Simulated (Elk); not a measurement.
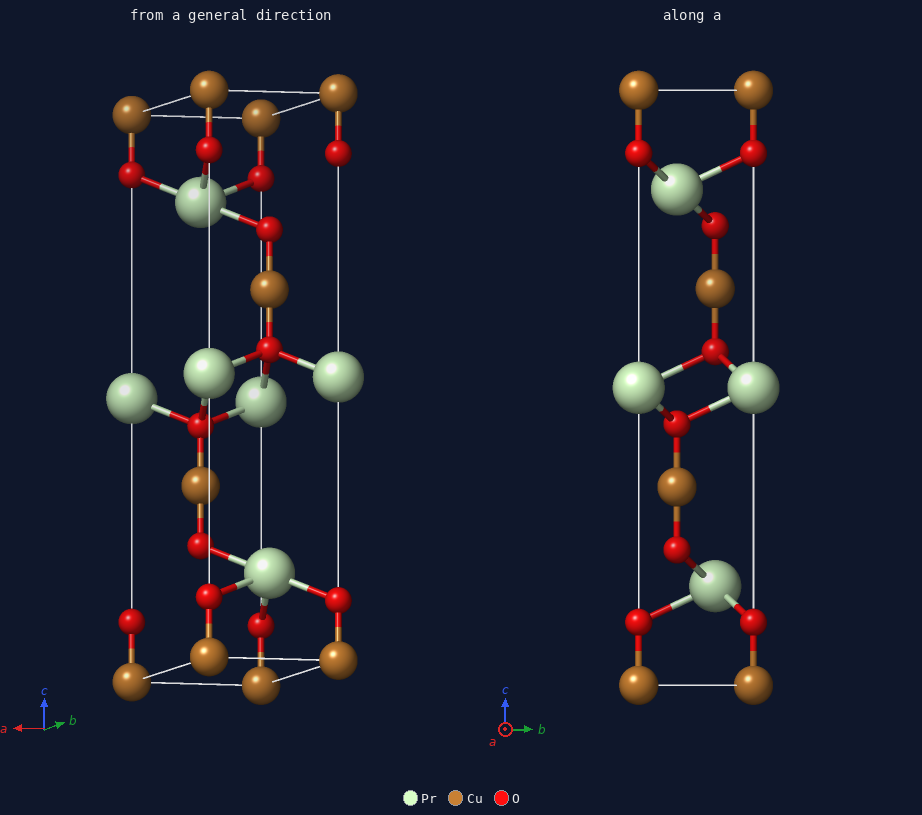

Structure drawing (ball-and-stick), viewed from a general direction and along the a axis. The parallelepiped is the conventional unit cell.

Cell constants: a = 3.79 Å, b = 3.79 Å, c = 17.01 Å, α = 90.00°, β = 90.00°, γ = 120.00°.

Sticks mark Cu–O up to 2.27 Å, O–Pr up to 3.05 Å (cut-off distances).

> Read off the composition.

PrCuO$_{2}$. The cell holds 3 Pr, 3 Cu, 6 O, counting shared atoms by their share.

> Lattice type?

Rhombohedral (trigonal R) lattice; the crystal system is trigonal.

> Which space group does it belong to?

R-3m (No. 166), with Pr on 3b, Cu on 3a and O on 6c.

> Structure type?

Delafossite (3R) type.

> What lies around O?

Three Pr and one Cu in a distorted tetrahedral arrangement (about 2.4 Å to Pr, 1.8 Å to Cu).

> How do the bonded atoms link up through the crystal?

The bonds build a three-dimensional framework.

Starting structure: a structure listed in the Materials Project. Earlier steps of the study may have refined or changed the cell and positions. It was set up as input for a calculation with Elk.

Time and hardware: the Elk run behind this (4 atoms in its input) was stopped at its time limit after 50 min of wall time on one thread (processor not recorded).
